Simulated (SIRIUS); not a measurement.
## Ga: 7 runs along one coordinate

System: Ga (1 atom in the cell).
Method: Kohn-Sham DFT of a periodic cell, PBEsol, dojo-sr-pbesol-0.4.1-standard, no spin polarisation (SIRIUS 7.10.0).

The 7 runs differ only in the geometry, by an even scaling of the cell at fixed fractional positions. The structure derives from a Materials Project entry.

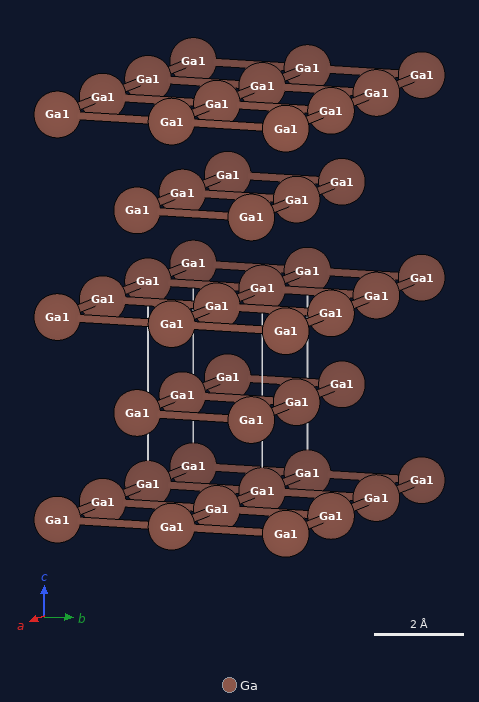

Figure 1. The structure of run 4 (ball-and-stick view of the cell 2 times as large as that of the calculation, set on its symmetry axes, repeated 3 × 2 × 2, seen slightly off an axis; atoms are numbered from 1 in the order of the input). An atom can appear more than once, as a periodic image.

## Input of run 4
```
{
  "control": {
    "processing_unit": "cpu",
    "verbosity": 2,
    "num_bands_to_print": 13,
    "print_forces": true,
    "print_stress": true
  },
  "parameters": {
    "electronic_structure_method": "pseudopotential",
    "xc_functionals": ["XC_GGA_X_PBE_SOL", "XC_GGA_C_PBE_SOL"],
    "gk_cutoff": 9.0,
    "pw_cutoff": 18.0,
    "ngridk": [13, 13, 13],
    "shiftk": [0, 0, 0],
    "smearing": "fermi_dirac",
    "smearing_width": 0.0018374661,
    "num_bands": 13,
    "num_mag_dims": 0,
    "num_dft_iter": 100,
    "energy_tol": 1e-08,
    "density_tol": 1e-06
  },
  "iterative_solver": {
    "type": "davidson",
    "min_tolerance": 1e-09,
    "tolerance_scale": [0.1, 0.25]
  },
  "mixer": {
    "type": "anderson",
    "beta": 0.7,
    "max_history": 8
  },
  "settings": {
    "tol_ne": 1e-10,
    "pseudo_grid_cutoff": 6.5
  },
  "unit_cell": {
    "lattice_vectors": [
      [-0.457047255017, 0.457047255017, 0.763030545498],
      [0.457047255017, -0.457047255017, 0.763030545498],
      [0.457047255017, 0.457047255017, -0.763030545498]
    ],
    "lattice_vectors_scale": 5.723991116,
    "atom_coordinate_units": "lattice",
    "atom_types": ["Ga"],
    "atom_files": {
      "Ga": "Ga.json"
    },
    "atoms": {
      "Ga": [
        [0.0, 0.0, 0.0]
      ]
    }
  }
}
```

Command:
```bash
upf_to_json Ga.upf
OMP_NUM_THREADS=1 sirius.scf --input=sirius.json --output=out.json --task=0
```

Lattice vectors (Å) and fractional positions of run 4:
```
  -1.384399    1.384399    2.311224
   1.384399   -1.384399    2.311224
   1.384399    1.384399   -2.311224
Ga  0.000000  0.000000  0.000000
```

Run 6 has the same physical settings and fractional positions; its lattice vectors (Å) are:
```
  -1.402617    1.402617    2.341638
   1.402617   -1.402617    2.341638
   1.402617    1.402617   -2.341638
```

## Results, with one run withheld

| run | volume per atom (Å³) | free energy per atom, from the lowest run given (meV) | pressure (GPa) |
| --- | --- | --- | --- |
| 1 | 16.655 | 12.66 | 4.24 |
| 2 | 17.010 | 5.08 | 2.57 |
| 3 | 17.364 | 1.00 | 1.08 |
| 4 | 17.718 | 0.00 | −0.23 |
| 5 | 18.073 | 1.73 | −1.38 |
| 6 | 18.427 | ? | ? |
| 7 | 18.781 | 12.03 | −3.25 |

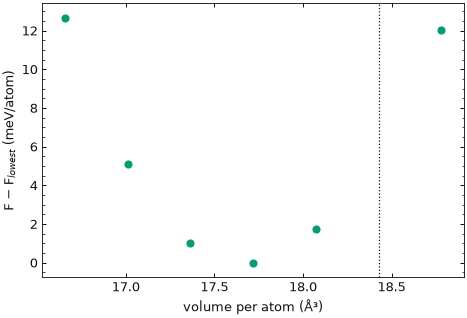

Figure 2. Free energy per atom of the runs given; the dotted line marks run 6.

Fit the runs given and predict run 6.

A cubic polynomial in V^(−2/3) (the Birch–Murnaghan form), fitted to the 6 runs given, misses them by at most 0.01 meV per atom. With x = V^(−2/3) − 0.14792 Å⁻², it reads F = 0.057416 + 345.5 x + 3.5766e+05 x² + 1.5927e+06 x³ (meV per atom). At run 6 it gives 5.83 meV per atom, and the run itself gives 5.85. The slope of the fit gives a pressure −dF/dV of −2.35 GPa there, and the run prints −2.38 GPa. The fit has its minimum at 17.664 Å³ per atom, where V d²F/dV² gives 62.3 GPa. Cell shape and fractional positions are held, so this is the stiffness under even scaling; the relaxed bulk modulus wasn't computed.

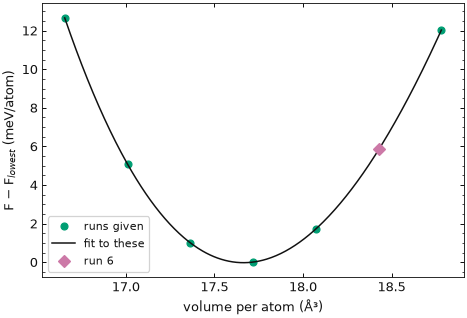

Figure 3. The fit and the withheld run.

## Some lines of the output (run 6)
```
[...]
[find] Total energy                   :     -76.35044910 (Ha),    -152.70089820 (Ry)
[find] Free energy (E-TS)             :     -76.35057432 (Ha),    -152.70114864 (Ry)
[find] Efermi                         :       0.40388369
[find] Total energy                   :     -76.35044914 (Ha),    -152.70089828 (Ry)
[find] Free energy (E-TS)             :     -76.35057437 (Ha),    -152.70114873 (Ry)
[find] Efermi                         :       0.40388437
[find] Total energy                   :     -76.35044916 (Ha),    -152.70089832 (Ry)
[find] Free energy (E-TS)             :     -76.35057437 (Ha),    -152.70114874 (Ry)
[find] Efermi                         :       0.40388612
[find] Free energy (E-TS)             :     -76.35057437 (Ha),    -152.70114875 (Ry)
[find] Efermi                         :       0.40388618
[find] Efermi                         :       0.40388639
[find] Efermi                         :       0.40388641
[find] Efermi                         :       0.40388642
```

Run times: 7 timed runs behind this (PBEsol single point) took 51 to 59 s of wall time each (median 56 s), on one thread of Arm Neoverse V2. The hosts were shared with other jobs.
